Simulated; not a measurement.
```
Ga In P
1.0
     0.00000    5.95979   -5.95979
     5.95979    5.95979    0.00000
     5.95979    0.00000   -5.95979
Ga In P
1 7 8
Direct
  0.50000 0.50000 0.00000
  0.49933 0.00067 0.99933
  0.00067 0.49933 0.99933
  0.00067 0.00067 0.99933
  0.49933 0.49933 0.50067
  0.49933 0.00067 0.50067
  0.00067 0.49933 0.50067
  0.00000 0.00000 0.50000
  0.38027 0.38027 0.35918
  0.37516 0.87495 0.37495
  0.87495 0.37516 0.37495
  0.87495 0.87495 0.37495
  0.38027 0.38027 0.88027
  0.38027 0.85918 0.88027
  0.85918 0.38027 0.88027
  0.87495 0.87495 0.87516
```

The program warned that a starting moment wasn't kept; spin-polarised, but the moments vanished.

Computed with DFT PBE, scalar-relativistic, plane waves, PAW.

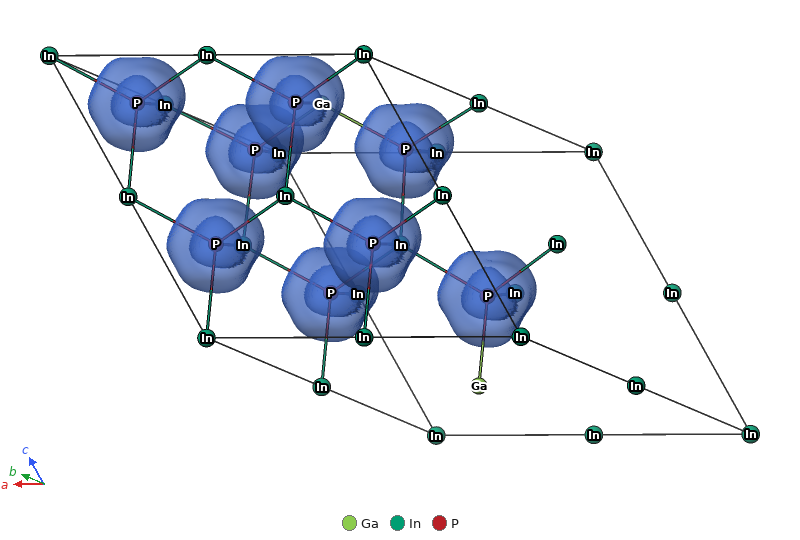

In$_{7}$GaP$_{8}$ (cell charge +1, with a compensating background) (cell with a defect). Isosurface of the electron localisation function at 0.7 (blue), seen at an oblique angle. Only the valence region is drawn (cores and ρ < 0.01 e/Å³ removed). Sticks mark near contacts.

In a PAW calculation such maps are meaningful between the atoms, not at the nuclei.

### Where are the electrons localised?

At this value the surface marks out four regions on P in which the atom's valence shell and bonds are merged and four regions wrapped around P (the valence shell of each), counted in one cell of 16 atoms. Any copies at cell faces, edges or corners count once.

Values along some short contacts:
Ga–P (2.47 Å): the ELF peaks at about 0.90 in the valence shell of P, 0.9 Å from its nucleus, and is about 0.75 at the midpoint. In–P (2.58 Å): the ELF peaks at about 0.90 in the valence shell of P, 0.8 Å from its nucleus, and is about 0.55 at the midpoint.

A run of the PBE relaxation behind this (16 atoms in its input) took 1.8 min (wall time) on 4 threads of Arm Neoverse N1, with a peak memory of 1.4 GiB. The command was `dft run input.yaml --threads 4 --pin off --max-ram 8192MiB --backend cpu --events-out ev --progress --plain --runs-dir out`. The host was shared with other jobs. The program was a development build.
